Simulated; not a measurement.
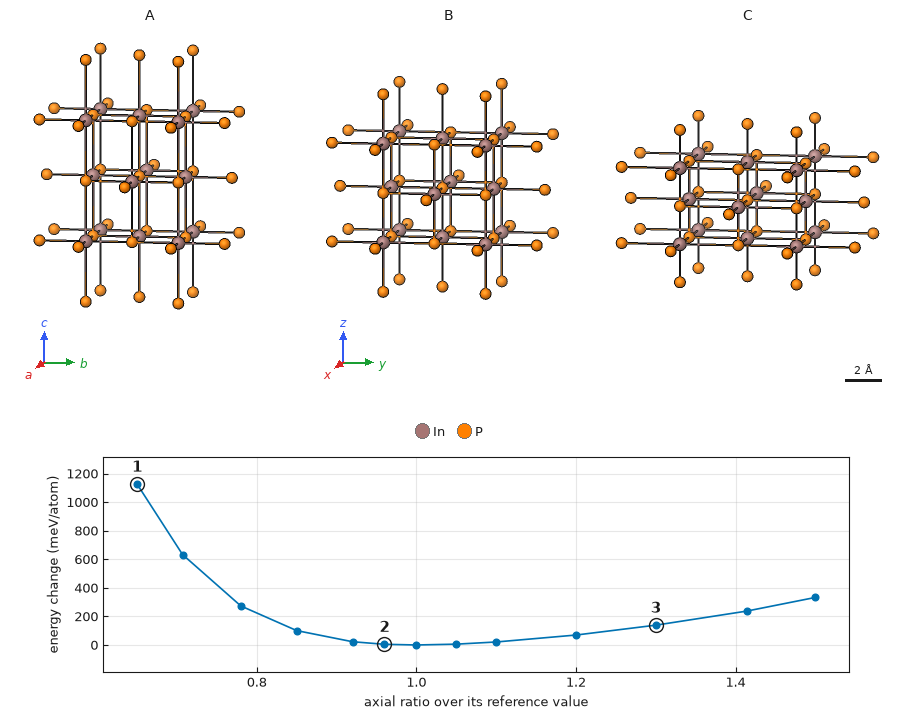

A scan of a crystal of InP (Fm-3m): the ratio of the cell's length along z to its lengths across, counted as 1 for the reference, is changed at fixed volume (a tetragonal or Bain path), with the atoms kept at their fractional coordinates. x, y and z are the Cartesian axes of the input. The frames are shuffled; the numbered points of the plot belong to them. Style: ball-and-stick. Shown: the conventional cell (4 times the calculation's cell), along the a axis, with a slight tilt. Lengths and directions refer to the drawn axes.

Computed with DFT PBEsol, scalar-relativistic, plane waves, PAW. Settings: plane-wave cutoff 420 eV; k-point mesh 16 × 16 × 16; occupations gaussian; smearing width 0.15 eV; no spin polarisation. Energies (free energies at the smearing named) are counted from the cell as listed in its source, which wasn't relaxed.

### Which frame belongs to which numbered point?

Point 1 is frame C (the relative ratio 0.65, 1127 meV/atom); 2 is frame B (the relative ratio 0.96, 5 meV/atom); 3 is frame A (the relative ratio 1.30, 139 meV/atom). The lowest computed point lies at the relative ratio 1.00 (0 meV/atom). The unrelaxed reference is under a pressure of −8.2 GPa. The distortion takes the space group from Fm-3m to I4/mmm. At the relative ratio 1.50 the cell of the drawing goes a 5.710 → 4.988 Å, b 5.710 → 4.988 Å, c 5.710 → 7.482 Å.

Time and hardware: 13 of the runs behind this (PBEsol single point; inputs of 2 atoms) needed 19 to 39 s of wall time each (median 31 s), on one thread of Intel Xeon at 2.5 GHz (Skylake/Cascade Lake). Launch command: `dft run input.yaml --threads 1 --pin off --max-ram 2560MiB --backend cpu --events-out ev --progress --plain --runs-dir out`. The hosts were shared, so the times are rough. The program was a development build.
